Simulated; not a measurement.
The structure in question:

```xyz
3
Lattice="3.1597 0.0000 0.0000 -1.5799 2.7364 0.0000 0.0000 0.0000 32.2905" Properties=species:S:1:pos:R:3 pbc="T T T"
S     0.0000    1.8243   14.5694
W     1.5799    0.9121   16.1452
S     0.0000    1.8243   17.7212
```

Question: Work out the structure from the coordinates.

Answer: The material is WS$_{2}$. Content of the cell: 1 W, 2 S (Z = 1). The coordination shell of S holds three W in a trigonal pyramidal arrangement at 2.41 Å. The neighbours of W are six S in a trigonal prismatic arrangement at 2.41 Å. Some metal-metal contacts may not be counted. The contacts within bonding distance build WS2 layers parallel to (001).

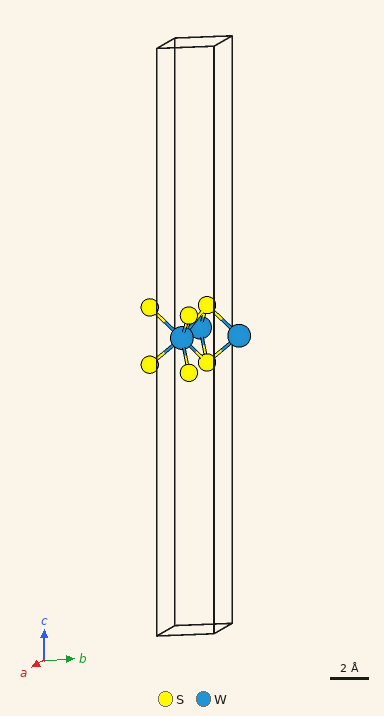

The crystal in a ball-and-stick representation, seen slightly off an axis. The parallelepiped is the simulation cell. Bonds that leave the box are completed with the atoms at their other ends. Colours: tungsten blue, sulfur yellow.

The model was built from a structure based on an entry of the Crystallography Open Database, from which a slab or single sheet was cut. Earlier steps of the study may have refined or changed the cell and positions. It went into a calculation with the program.

Run time: the PBE+D3(BJ) single point behind this (3 atoms in its input) took 58 s on one thread of Arm Neoverse V2, with a peak memory of 0.51 GiB. Launch command: `dft run input.yaml --threads 1 --pin off --max-ram 2560MiB --backend cpu --events-out ev --progress --plain --runs-dir out`. The host was shared with other jobs. The program was a development build.
